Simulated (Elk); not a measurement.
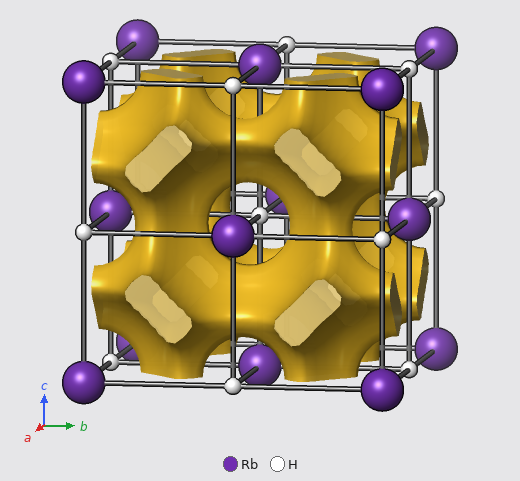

Crystal voids of RbH in space group Fm-3m: the yellow surface encloses the regions where the procrystal electron density, the sum of the densities of spherically averaged neutral Hartree-Fock atoms, is below 0.005 e/bohr³ (1×1×1 cells, view slightly off an axis). No self-consistent density enters. Pale faces close the region where the drawn box cuts it. From Rb on the atoms have core potentials, so only their outer electrons count. The usual level for crystal voids is 0.002 e/bohr³; this crystal has almost no region below it, so a higher level is used, which marks the interstitial space of lowest density.

Origin of the cell: a calculation's input that goes back to an entry of the Crystallography Open Database (an earlier step may have relaxed or displaced it).

```yaml
crystal:
  lattice:
    - [6.03700, 0.00000, 0.00000]
    - [0.00000, 6.03700, 0.00000]
    - [0.00000, 0.00000, 6.03700]
  atoms:
    - { symbol: Rb, position: [0.00000, 0.00000, 0.00000] }
    - { symbol: H, position: [0.50000, 0.00000, 0.00000] }
    - { symbol: Rb, position: [0.00000, 0.50000, 0.50000] }
    - { symbol: H, position: [0.50000, 0.50000, 0.50000] }
    - { symbol: Rb, position: [0.50000, 0.00000, 0.50000] }
    - { symbol: H, position: [0.00000, 0.00000, 0.50000] }
    - { symbol: Rb, position: [0.50000, 0.50000, 0.00000] }
    - { symbol: H, position: [0.00000, 0.50000, 0.00000] }
```

Q: What share of the cell is void by this measure?

A: The voids take about 35 % of the cell (77 Å³ of 220.0 Å³) and are bounded by about 180 Å² of surface per cell.

Q: Are the voids connected in the whole crystal?

A: Where they connect, they form a three-dimensional network.

Q: How low does the density fall, and where?

A: To about 0.0031 e/bohr³ near 0.25, 0.25, 0.25 (fractional), 2.6 Å from the nearest nucleus.

Q: At what density do the voids first join through the crystal?

A: At about 0.0038 e/bohr³, as a three-dimensional network.

Run time: the run behind this (2 atoms in its input) needed 94 s of wall time on one thread of Arm Neoverse N1. Launch command: `OMP_NUM_THREADS=1 elk`. The host was shared with other jobs.
